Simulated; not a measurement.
## Geometry relaxation of Si$_{4}$C$_{4}$F (part 1 of 3)

System: Si$_{4}$C$_{4}$F (slab, 9 atoms in the cell).
Method: DFT PBE, scalar-relativistic, plane waves, PAW, PAW set soft_1, spin-polarised.

The structure derives from an entry of the Crystallography Open Database. The input holds or restrains some coordinates. Forces given for the steps count only the free coordinates. Figures and captions count atoms from 1; the log counts them from 0 in places.

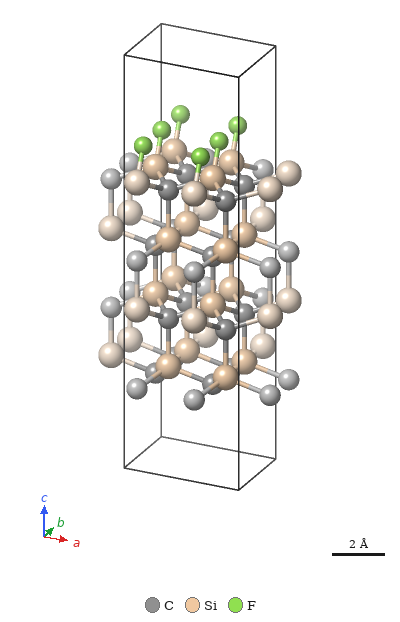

Figure 1. The starting structure (ball-and-stick view of the 2 × 2 repeat of the cell, with the vacuum cut short, seen slightly off an axis; neighbours outside the cell are drawn fainter). An atom can appear more than once, as a periodic image.

Input file
```yaml
crystal:
  lattice:
    - [3.0920147287, 0.0, 0.0]
    - [-1.5460073644, 2.6777633039, 0.0]
    - [0.0, 0.0, 23.7337141879]
  atoms:
    - { symbol: C, position: [0.3333333333, 0.6666666667, 0.1685366213] }
    - { symbol: Si, position: [0.6666666667, 0.3333333333, 0.1950728271] }
    - { symbol: C, position: [0.6666666667, 0.3333333333, 0.275427201] }
    - { symbol: Si, position: [0.3333333333, 0.6666666667, 0.3019634068] }
    - { symbol: C, position: [0.3333333333, 0.6666666667, 0.3835926893] }
    - { symbol: Si, position: [0.6666666667, 0.3333333333, 0.4085741595] }
    - { symbol: C, position: [0.6666666667, 0.3333333333, 0.4915764918] }
    - { symbol: Si, position: [0.3333333333, 0.6666666667, 0.5154572138] }
    - { symbol: F, position: [0.3333333333, 1.0, 0.5685309081], spin: 1.0 }
basis:
  ecutwfc: 420
kpoints:
  mp_grid: { grid: [9, 9, 1] }
hamiltonian:
  xc: pbe
  pseudopotentials: { kind: paw, paw: { folder: soft_1 } }
scf:
  occupations: { method: gaussian, width: 0.05 }
output:
  forces: true
  eigenvalues: true
  populations: true
magnetization:
  spin_polarized: true
relax:
  adjacent_minimum: "off"
  f_tol: 0.025
  max_steps: 16
  constraints: [{ sites: [0, 1, 2, 3, 4, 5, 6, 7] }, { sites: [8], fix: xy }]
efield:
  axis: 3
  dipole_correction: true
  ramp_width: 0.04
```

Launch command:
```bash
dft run input.yaml --threads 1 --pin off --max-ram 3072MiB --backend cpu --events-out ev --progress --plain --runs-dir out
```

Log
```
Engine: dft, aarch64-unknown-linux-gnu
Pseudopotentials: kind: paw
Pseudopotential: C, paw, valence charge 4, recommended cutoff 420 eV (normal), [file]
Pseudopotential: Si, paw, valence charge 4, recommended cutoff 420 eV (normal), [file]
Pseudopotential: F, paw, valence charge 7, recommended cutoff 420 eV (normal), [file]
Functional definition: PBE
  parameter kappa = 0.804
  parameter beta = 0.06672455060314922
  exchange = pbe_x(kappa = kappa, mu = beta*pi^2/3)
  correlation = pbe_c(beta = beta)
Crystal: 9 atoms, lattice volume = 196.508 Å³
Basis set: ecut = 420 eV, 3799 PW (Γ), exchange–correlation on 48×48×320 points (8 copies of the dense FFT grid, shifted against one another)
Bands: 29, of which v1, the nominal top of the filled ones, is band 20 counted from 1 (19 counted from 0)
Symmetry: 1 space group operations
k-points: 41 of 81 (time reversal used)
Non-local potential: C, projectors of the file, l = 0: 2, l = 1: 2, l = 2: 1
Non-local potential: Si, projectors of the file, l = 0: 2, l = 1: 2, l = 2: 1
Non-local potential: F, projectors of the file, l = 0: 2, l = 1: 2, l = 2: 1
PAW form: soft (Blöchl's): semilocal exchange-correlation on the pseudo side does not see the compensation charge
PAW one-centre angular grid: C, 110 points (default); XC on 64 Gauss nodes
PAW one-centre angular grid: Si, 110 points (default); XC on 64 Gauss nodes
PAW one-centre angular grid: F, 110 points (default); XC on 64 Gauss nodes
Initial density: superposition of atomic densities (neutral atoms: chi_scale 0, normalization atom)
Starting moments: Σ|m| = 1 μB on 1 of 9 sites
Initial wavefunctions: pseudopotential atomic-orbital guess
Functional: x = pbe(κ = 0.804, μ = 0.2195149727645171), c = pbe(β = 0.06672455060314922)
SCF iter   1: F=—  HF=-4360.688593 eV  |F-HF|=—  |Δ(HF+E_count)|=         —  Δρ=6.13e-2 (↑4.95e-2 ↓6.13e-2)  dr2=2.33e1  dr2_m=1.09e0  M=0.005 μB ∫|m|=0.167 μB  β_m=0.30  ethr=3.10e-3  p=-0.000 e·Å  D=-2.61e-8 V/Å  ΔV_dip=0.00 eV  dr2_dipole=4.11e-3  V_vac-E_F(+/−)=9.39/9.39 eV  ⟨swp⟩=10.5  Hψ=16996  notcnv=0  defer=15
efield: sawtooth ramp at fractional position 0.8485 (placed from the atoms, in the widest stretch of the axis that holds none; the zero of the levels goes with the place), width 0.0400; the density the first Hamiltonian is built on has a dipole p = -0.000 e·Å; the dipole correction subtracts the counter field D = -2.61e-8 V/Å, which shifts the + side's vacuum level by +0.00 eV against the − side's; the planar-averaged density in the ramp window peaks in size at 8.1e-8 e/Å³
preconditioner: auto → LDOS  [metal: Δε(μ)=0.002 eV  Ē_g=12.394 eV  σ=0.050 eV  W_gap=0.02  n_scr=14 (ndim 8)  ℏωp=16.1 eV  f_vac=0.472  D(μ)=4.95/eV (n_scr^D=16)]
spin=Collinear: LDOS preconditioning applied to the charge; magnetization (m = ρ↑ − ρ↓) channel mixes plain (no charge-response kernel on spin).
SCF iter   2: F=—  HF=-4355.327941 eV  |F-HF|=—  |Δ(HF+E_count)|=    5.36e0  Δρ=3.25e-2 (↑2.93e-2 ↓3.25e-2)  dr2=5.94e0  dr2_m=5.81e-1  M=0.011 μB ∫|m|=0.140 μB  β_m=0.30  ethr=3.10e-3  p=0.095 e·Å  D=8.77e-2 V/Å  ΔV_dip=-2.08 eV  dr2_dipole=6.72e-2  V_vac-E_F(+/−)=6.73/8.82 eV  ⟨swp⟩=4.2  Hψ=6415  notcnv=0  defer=318  κ⁻¹=1.0e0(r=1)
preconditioner: auto → none  [insulator: Δε(μ)=0.055 eV  Ē_g=11.973 eV  σ=0.050 eV  W_gap=0.54  n_scr=14 (ndim 8)  ℏωp=16.1 eV  f_vac=0.473  D(μ)=5.80/eV (n_scr^D=16)  ε∞_Penn≈2.8]
SCF iter   3: F=—  HF=-4354.247528 eV  |F-HF|=—  |Δ(HF+E_count)|=    1.08e0  Δρ=2.57e-2 (↑2.57e-2 ↓1.99e-2)  dr2=3.09e1  dr2_m=2.51e-1  M=0.221 μB ∫|m|=0.279 μB  β_m=0.30  ethr=3.10e-3  p=-0.013 e·Å  D=-1.22e-2 V/Å  ΔV_dip=0.29 eV  dr2_dipole=1.74e1  V_vac-E_F(+/−)=7.28/6.99 eV  ⟨swp⟩=3.4  Hψ=5584  notcnv=0  defer=321  κ⁻¹=1.2e-1(r=2)
SCF iter   4: F=—  HF=-4353.887527 eV  |F-HF|=—  |Δ(HF+E_count)|=   3.60e-1  Δρ=1.41e-2 (↑1.41e-2 ↓1.28e-2)  dr2=8.40e-1  dr2_m=1.89e-1  M=0.128 μB ∫|m|=0.206 μB  β_m=0.30  ethr=3.10e-3  p=0.139 e·Å  D=1.28e-1 V/Å  ΔV_dip=-3.04 eV  dr2_dipole=3.64e-1  V_vac-E_F(+/−)=4.56/7.60 eV  ⟨swp⟩=4.3  Hψ=4845  notcnv=0  defer=299  κ⁻¹=4.2e-3(r=3)
SCF iter   5: F=—  HF=-4353.852836 eV  |F-HF|=—  |Δ(HF+E_count)|=   3.47e-2  Δρ=9.96e-3 (↑8.93e-3 ↓9.96e-3)  dr2=4.92e-1  dr2_m=1.20e-1  M=0.313 μB ∫|m|=0.371 μB  β_m=0.30  ethr=2.15e-3  p=0.100 e·Å  D=9.20e-2 V/Å  ΔV_dip=-2.18 eV  dr2_dipole=2.66e-1  V_vac-E_F(+/−)=4.82/7.00 eV  ⟨swp⟩=2.3  Hψ=3345  notcnv=0  defer=283  κ⁻¹=6.0e-4(r=4)
SCF iter   6: F=—  HF=-4353.855250 eV  |F-HF|=—  |Δ(HF+E_count)|=   2.41e-3  Δρ=8.84e-3 (↑7.58e-3 ↓8.84e-3)  dr2=2.93e-1  dr2_m=1.08e-1  M=0.567 μB ∫|m|=0.610 μB  β_m=0.30  ethr=1.26e-3  p=0.070 e·Å  D=6.46e-2 V/Å  ΔV_dip=-1.53 eV  dr2_dipole=1.61e-1  V_vac-E_F(+/−)=5.24/6.77 eV  ⟨swp⟩=3.1  Hψ=2643  notcnv=0  defer=284  κ⁻¹=3.9e-4(r=5)
SCF iter   7: F=—  HF=-4353.895111 eV  |F-HF|=—  |Δ(HF+E_count)|=   3.99e-2  Δρ=9.88e-3 (↑9.53e-3 ↓9.88e-3)  dr2=8.56e-2  dr2_m=1.67e-1  M=0.945 μB ∫|m|=0.974 μB  β_m=0.30  ethr=7.50e-4  p=0.044 e·Å  D=4.03e-2 V/Å  ΔV_dip=-0.96 eV  dr2_dipole=4.39e-2  V_vac-E_F(+/−)=5.53/6.48 eV  ⟨swp⟩=2.3  Hψ=3363  notcnv=0  defer=298  κ⁻¹=1.3e-4(r=6)
SCF iter   8: F=—  HF=-4353.979578 eV  |F-HF|=—  |Δ(HF+E_count)|=   8.45e-2  Δρ=8.08e-3 (↑7.41e-3 ↓8.08e-3)  dr2=3.65e-2  dr2_m=1.07e-1  M=0.996 μB ∫|m|=1.020 μB  β_m=0.38  ethr=2.20e-4  p=0.031 e·Å  D=2.87e-2 V/Å  ΔV_dip=-0.68 eV  dr2_dipole=2.32e-2  V_vac-E_F(+/−)=5.67/6.35 eV  ⟨swp⟩=3.3  Hψ=4122  notcnv=0  defer=311
Mixer restart at iter 8: flushing history
spin-set hold released at iteration 8 (site moments contracting): the magnetisation degrees of freedom join the quasi-Newton model from the next iteration; the mixer history was flushed
SCF iter   9: F=—  HF=-4354.090309 eV  |F-HF|=—  |Δ(HF+E_count)|=   1.11e-1  Δρ=6.05e-3 (↑6.05e-3 ↓3.50e-3)  dr2=9.04e-1  dr2_m=3.18e-2  M=0.922 μB ∫|m|=0.947 μB  β_m=0.45  ethr=9.36e-5  p=-0.036 e·Å  D=-3.33e-2 V/Å  ΔV_dip=0.79 eV  dr2_dipole=5.28e-1  V_vac-E_F(+/−)=6.66/5.87 eV  ⟨swp⟩=4.5  Hψ=5612  notcnv=0  defer=325  κ⁻¹=1.0e0(r=1)
density mixer auto → broyden: gapped, with few screened modes (density of states about μ 0.59 of a free-electron gas's, 14 screened modes)
SCF iter  10: F=—  HF=-4354.067246 eV  |F-HF|=—  |Δ(HF+E_count)|=   2.31e-2  Δρ=5.07e-3 (↑4.41e-3 ↓5.07e-3)  dr2=3.60e-2  dr2_m=3.98e-2  M=1.000 μB ∫|m|=1.024 μB  β_m=1.20  ethr=9.36e-5  p=0.024 e·Å  D=2.21e-2 V/Å  ΔV_dip=-0.53 eV  dr2_dipole=2.23e-2  V_vac-E_F(+/−)=5.61/6.14 eV  ⟨swp⟩=3.9  Hψ=4450  notcnv=0  defer=303  κ⁻¹=2.3e-3(r=2)
SCF iter  11: F=—  HF=-4354.119819 eV  |F-HF|=—  |Δ(HF+E_count)|=   5.26e-2  Δρ=6.60e-4 (↑4.59e-4 ↓6.60e-4)  dr2=1.58e-2  dr2_m=1.46e-4  M=1.000 μB ∫|m|=1.039 μB  β_m=1.20  ethr=9.22e-5  p=0.005 e·Å  D=4.37e-3 V/Å  ΔV_dip=-0.10 eV  dr2_dipole=8.51e-3  V_vac-E_F(+/−)=5.69/5.79 eV  ⟨swp⟩=3.1  Hψ=4725  notcnv=0  defer=301  κ⁻¹=1.0e-3(r=3)
SCF iter  12: F=—  HF=-4354.118481 eV  |F-HF|=—  |Δ(HF+E_count)|=   1.34e-3  Δρ=4.36e-4 (↑2.82e-4 ↓4.36e-4)  dr2=6.39e-3  dr2_m=4.88e-5  M=1.000 μB ∫|m|=1.038 μB  β_m=1.20  ethr=4.04e-5  p=-0.002 e·Å  D=-1.51e-3 V/Å  ΔV_dip=0.04 eV  dr2_dipole=3.87e-3  V_vac-E_F(+/−)=5.80/5.77 eV  ⟨swp⟩=1.9  Hψ=2494  notcnv=0  defer=299  κ⁻¹=5.4e-5(r=4)
SCF iter  13: F=—  HF=-4354.117958 eV  |F-HF|=—  |Δ(HF+E_count)|=   5.23e-4  Δρ=2.22e-4 (↑1.89e-4 ↓2.22e-4)  dr2=1.03e-3  dr2_m=3.75e-6  M=1.000 μB ∫|m|=1.038 μB  β_m=1.20  ethr=1.64e-5  p=-0.008 e·Å  D=-7.69e-3 V/Å  ΔV_dip=0.18 eV  dr2_dipole=5.58e-4  V_vac-E_F(+/−)=5.90/5.72 eV  ⟨swp⟩=2.0  Hψ=3044  notcnv=0  defer=291  κ⁻¹=2.3e-5(r=5)
SCF iter  14: F=—  HF=-4354.117971 eV  |F-HF|=—  |Δ(HF+E_count)|=   1.25e-5  Δρ=9.72e-5 (↑9.72e-5 ↓9.71e-5)  dr2=6.74e-5  dr2_m=3.69e-7  M=1.000 μB ∫|m|=1.038 μB  β_m=1.20  ethr=2.65e-6  p=-0.013 e·Å  D=-1.18e-2 V/Å  ΔV_dip=0.28 eV  dr2_dipole=1.42e-5  V_vac-E_F(+/−)=5.96/5.68 eV  ⟨swp⟩=2.1  Hψ=3512  notcnv=0  defer=294  κ⁻¹=5.5e-6(r=6)
SCF iter  15: F=—  HF=-4354.118007 eV  |F-HF|=—  |Δ(HF+E_count)|=   3.63e-5  Δρ=4.13e-5 (↑3.09e-5 ↓4.13e-5)  dr2=5.35e-5  dr2_m=4.97e-7  M=1.000 μB ∫|m|=1.038 μB  β_m=1.20  ethr=1.73e-7  p=-0.013 e·Å  D=-1.22e-2 V/Å  ΔV_dip=0.29 eV  dr2_dipole=2.86e-5  V_vac-E_F(+/−)=5.97/5.68 eV  ⟨swp⟩=2.3  Hψ=4004  notcnv=0  defer=286  κ⁻¹=1.0e-6(r=7)
SCF iter  16: F=-4354.117996 eV  HF=-4354.118001 eV  |F-HF|=5.03e-6  |Δ(HF+E_count)|=   5.72e-6  Δρ=1.66e-5 (↑1.43e-5 ↓1.66e-5)  dr2=4.48e-6  dr2_m=3.28e-8  M=1.000 μB ∫|m|=1.038 μB  ethr=4.01e-8  p=-0.013 e·Å  D=-1.17e-2 V/Å  ΔV_dip=0.28 eV  dr2_dipole=2.34e-6  V_vac-E_F(+/−)=5.96/5.68 eV  ⟨swp⟩=18.2  Hψ=17020  notcnv=0
SCF 1 converged in 16 iterations: F = -4354.117996 eV  dr2 = 4.48e-6
  greatest PAW one-centre occupation: 0.935 electrons in one spin orbital (limit 2), on the F atom at site 8 (counted from 0), in its partial waves of l = 0
relax step   1: F+E_penalty+E_count = -4354.11799623 eV  Δ(F+E_penalty+E_count) = +0.000e0 eV  max|allowed force component| = 4.843e0 eV/Å  Δτ_max = 0.0000 Å  (16 SCF iters, dr2 threshold 1.56e-5 eV, accepted)
Initial density: handed on by an earlier stage of this run
Starting moments: Σ|m| = 1 μB on 1 of 9 sites; this step starts from the density that it was given
Initial wavefunctions: those handed on with the density
iter 1 solved again at ethr=1.61e-4 eV; its pass at ethr=3.10e-3 eV (dr2=6.27e-2 eV) is discarded
```

Run time: a run of the PBE relaxation behind this (9 atoms in its input) needed 4.6 min on one thread of Arm Neoverse V2, with a peak memory of 0.66 GiB. The host was shared, so the time is rough. The program was a development build.
